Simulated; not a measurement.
Input

```
crystal:
  lattice:
    - [4.15990539, 0.0, 0.0]
    - [0.0, 0.0, -4.27932094]
    - [-2.079952695, 5.991296865, 0.0]
  atoms:
    - { symbol: Pb, position: [0.13056335, 0.25, 0.2611267] }
    - { symbol: Pb, position: [0.86943665, 0.75, 0.7388733] }
    - { symbol: S, position: [0.35479709, 0.25, 0.70959418] }
    - { symbol: S, position: [0.64520291, 0.75, 0.29040582] }
basis:
  ecutwfc: 500
  fft_grid_basis: typed
kpoints:
  mp_grid: { grid: [8, 8, 8] }
hamiltonian:
  xc: r2scan
  pseudopotentials: { kind: paw }
scf:
  occupations: { method: gaussian, width: 0.05 }
  n_extra_bands: 6
output:
  forces: true
  stress: false
  eigenvalues: true
  bader: false
  write_density: false
  volumetric_format: npy
  band_densities:
    - { e_range: [-1.29, -0.68] }
    - { e_range: [0.68, 1.29] }
    - { e_range: [-5.24, -3.71] }
    - { e_range: [-3.71, -2.2] }
    - { e_range: [-5.25, -0.66] }
    - { e_range: [-9.32, -6.36] }
    - { e_range: [-14.3, -12.41] }
  dos:
    e_range: [-30, 8]
    de: 0.02
    method: { smearing: { sigma: 0.03, scheme: gaussian } }
    projected: { site_lists: { Pb: [Pb], S: [S] } }
checkpoint:
  read: start.run
  write: ck
  compress: false
  write_wavefunctions: false
  write_every: 100000
```

Run with:

```sh
dft run input.yaml --threads 1 --pin off --max-ram 2560MiB --backend cpu --events-out ev --progress --plain --runs-dir out
```

The picture shows the conventional cell (a = 4.16 Å, b = 11.98 Å, c = 4.28 Å, α = 90.00°, β = 90.00°, γ = 90.00°).

Space group Cmcm. Spin-orbit coupling, left out here, splits and shifts the levels of such heavy elements, by tenths of an eV up to several eV. The cell comes from a database of computed structures, not from a measurement.

Computed with DFT r2SCAN, scalar-relativistic, plane waves, PAW.

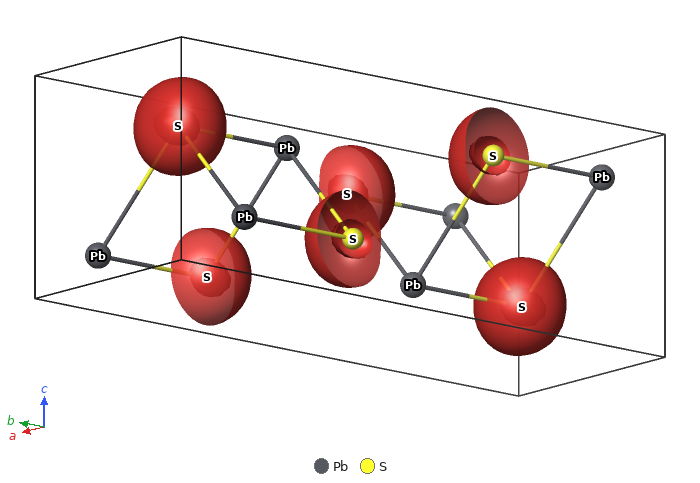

PbS. Density of the Kohn–Sham states from −4.6 to −3.0 eV about the valence-band maximum (the lower third of the upper valence band), scaled to one electron a cell: red surface at 0.03 1/Å³, in the conventional cell seen at an oblique angle.

The plotted fields are those of the smooth pseudo-waves, so they aren't physical inside the PAW spheres.

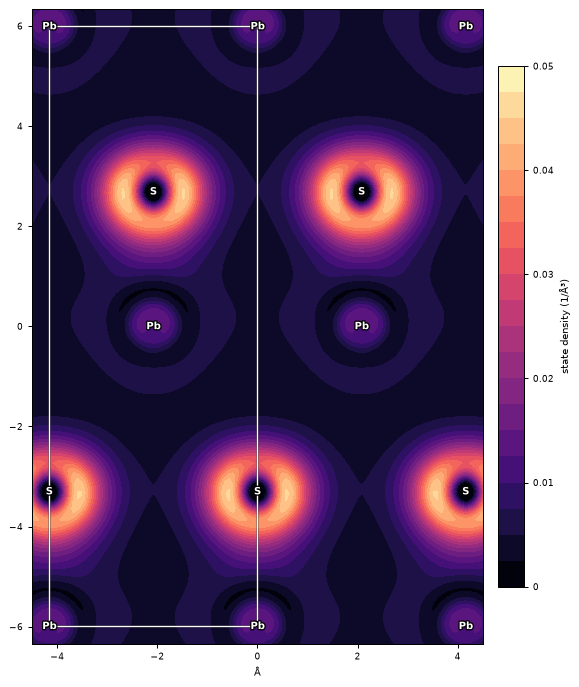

The same field as a map on the (001) plane of the conventional cell.

Question: What is the character of these states?

Answer: Löwdin projections on the PAW files' atomic orbitals give S 3p (60 %) and Pb 6p (35 %). In space (atomic cells sized by Bader volumes) the density divides as S about 70 % and Pb about 30 %.

Run time: 65 s on 1 thread of Arm Neoverse N1 (shared host), peak memory 0.7 GiB.
